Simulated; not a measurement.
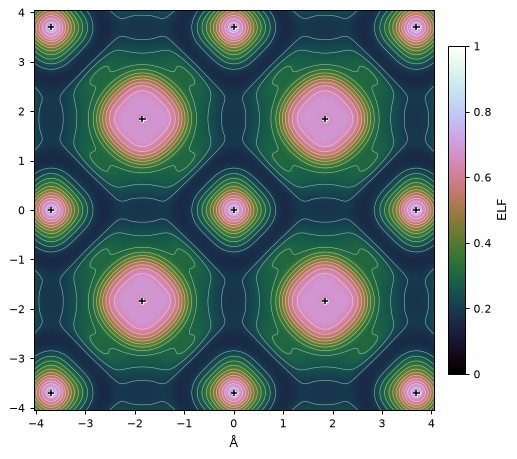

The ELF on a plane through atoms (crosses mark nuclei in the plane).

Level of theory: DFT, LDA, PAW with the program's default frozen-core files, scalar-relativistic.

Candidates:
A. Ni$_{3}$Pt, a = 3.70 Å, b = 3.70 Å, c = 3.70 Å, α = 90.00°, β = 90.00°, γ = 90.00°. Space group Pm-3m; a structure from a database of computed crystals, not necessarily the ambient phase; computed pressure about −23 GPa in this cell; computed without spin polarisation.
B. Co, a = 2.51 Å, b = 2.51 Å, c = 4.07 Å, α = 90.00°, β = 90.00°, γ = 120.00°. Space group P6₃/mmc; computed pressure about −21 GPa in this cell; spin-polarised.

Which candidate gave the map?

Answer. Candidate A: Ni$_{3}$Pt on the (100) plane of the conventional cell, which holds Ni and Pt. Ni–Pt (2.61 Å): the ELF is about 0.30 at the midpoint.

Cost: of two timed runs behind this (inputs of 2 to 4 atoms), the shorter needed 3.2 s of wall time and the longer 8.1 s, on 2 threads of Arm Neoverse V1. The hosts were shared, so the times are rough. The program was a development build.
